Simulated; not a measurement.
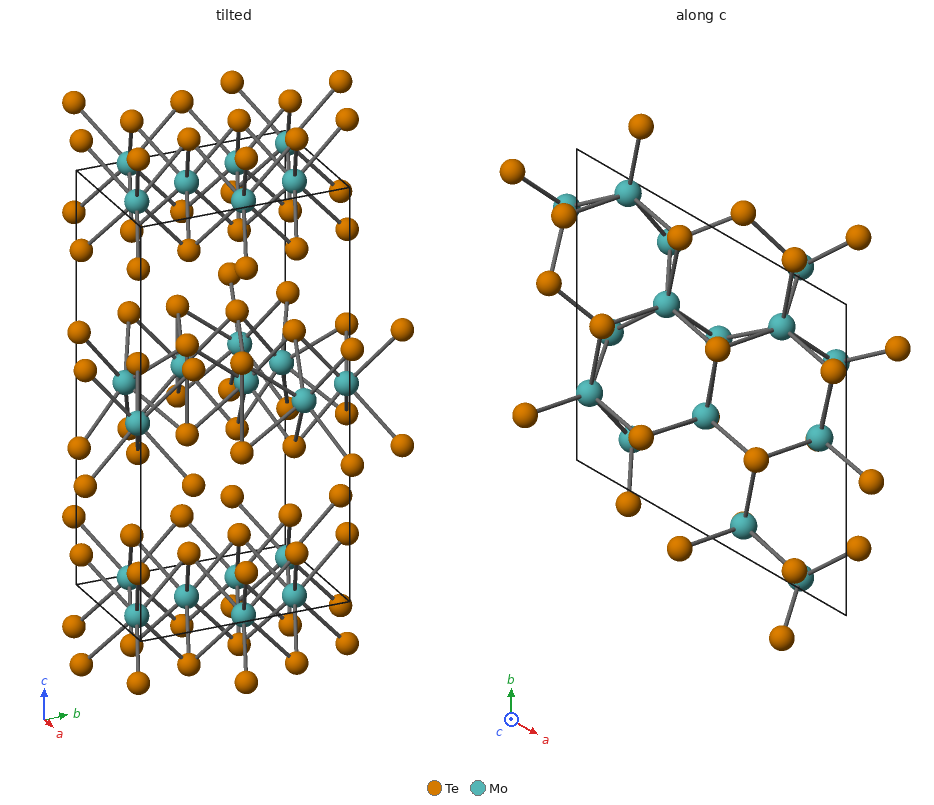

A ball-and-stick rendering, viewed slightly off an axis and along the c axis. Lines trace the edges of the simulation cell. Some neighbours outside the box are added.

The lattice constants are a = 9.25 Å, b = 9.25 Å, c = 13.70 Å, α = 90.00°, β = 90.00°, γ = 120.00°.

The composition is Te28Mo13.

Question: What lies around Mo?

Answer: Six Te in a distorted trigonal prismatic arrangement at about 2.7 to 2.8 Å. Some metal-metal contacts may not be counted.

Question: In how many dimensions do the bonds extend?

Answer: The contacts within bonding distance build Te7Mo3 and Te2Mo layers parallel to (001).

The structure was taken from a structure listed in the Materials Project, repeated into a supercell with a point defect put in. The atoms were relaxed in a fixed cell with DFT PBE+D3(BJ), scalar-relativistic, plane waves, PAW.

The PBE+D3(BJ) relaxation behind this (41 atoms in its input) needed 3.4 min (wall time) on 4 threads of Intel Xeon 6975P-C (Granite Rapids), with a peak memory of 6.2 GiB. The host was shared, so the time is rough. The program was a development build.
